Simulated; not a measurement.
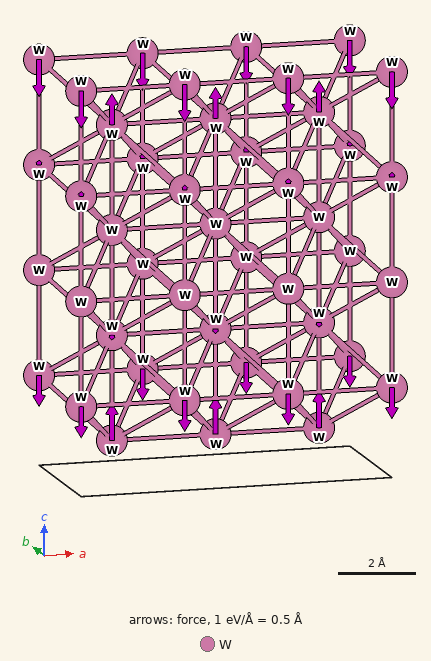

Starting geometry of a slab of composition W (cut from the Fm-3m phase) with the computed forces as purple arrows. Style: ball-and-stick. Shown: the 3 × 1 repeat of the cell, outlined in the plane, without the vacuum, slightly off an axis.

Case: (1 1 0) slab, atoms relaxed. The slab is the (1 1 0) face of W.

Method: DFT PBEsol, scalar-relativistic, plane waves, PAW. (plane-wave cutoff 420 eV; k-point mesh 12 × 9 × 1; occupations gaussian; smearing width 0.1 eV; no spin polarisation; dipole correction; atoms relaxed in a fixed cell; force threshold 0.02 eV/Å; at most 60 steps)

**Is this structure relaxed? If not, where do the atoms go?**

It isn't relaxed: the largest force vector, on W atoms, is 2.03 eV/Å. The final displacements follow the starting forces only in part (cosine between the two patterns 0.80). Over 4 geometry steps the energy falls by 0.795 eV per cell of the calculation. Largest force component: 2 eV/Å at the start, 0.013 eV/Å at the end. The largest moves relative to the layer's centre, 0.34 Å, are those of W atoms. The cell doesn't change. Among the contacts that change: W–W 2.827 → 2.534 Å, W–W 2.827 → 2.657 Å, W–W 2.827 → 2.872 Å, W–W 2.827 → 2.792 Å. Cost: 10 min on 1 thread of Arm Neoverse V1 (shared host), peak memory 0.74 GiB.
